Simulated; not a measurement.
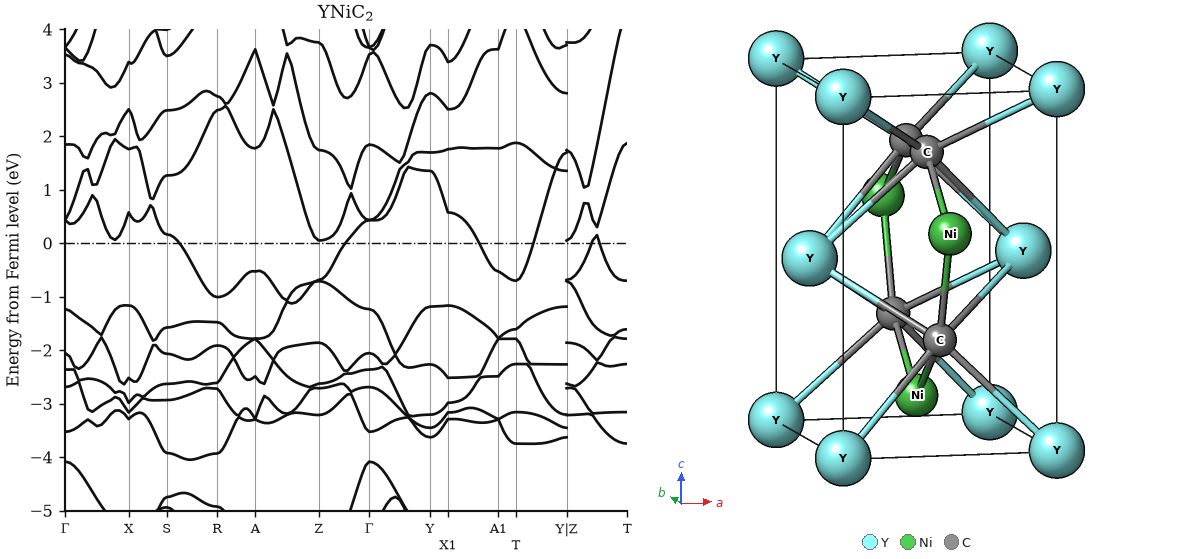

Write a caption that states what the plot shows.

Band structure of YNiC2, space group Amm2, 4 atoms in the primitive cell (a = 3.61 Å, b = 3.74 Å, c = 3.74 Å, α = 73.72°, β = 90.00°, γ = 90.00°), beside the structure. Level of theory: PBE, built-in PAW, collinear spin, ferromagnetic start that ends with little or no moment, no spin-orbit coupling, 7×8×8 k mesh, 420 eV cutoff, Fermi-Dirac smearing of 0.05 eV. Energies are counted from the Fermi level.

A metal: bands cross the Fermi level along this path. At X1 the nearest levels lie 1.17 eV below and 0.58 eV above the Fermi level.

The k mesh is thin for a metal, so its Fermi level is uncertain. The cell is a database's computed one. Bands are joined in order of energy, so crossings between the computed points show as kinks or gaps. In reduced coordinates of the cell that was run, X is (0, 0.391, −0.391), S is (0, 0, −0.5), R is (−0.5, 0, −0.5), A is (−0.5, 0.391, −0.391), Z is (−0.5, 0, 0), Y is (0, −0.5, −0.5), X1 is (0, −0.391, −0.609), A1 is (−0.5, −0.391, −0.609) and T is (−0.5, −0.5, −0.5).

The PBE band structure behind this (4 atoms in its input) needed 18 s of wall time on 2 threads of Intel Xeon Platinum 8488C (Sapphire Rapids), with a peak memory of 0.54 GiB. The host was shared with other jobs. The program was a development build.
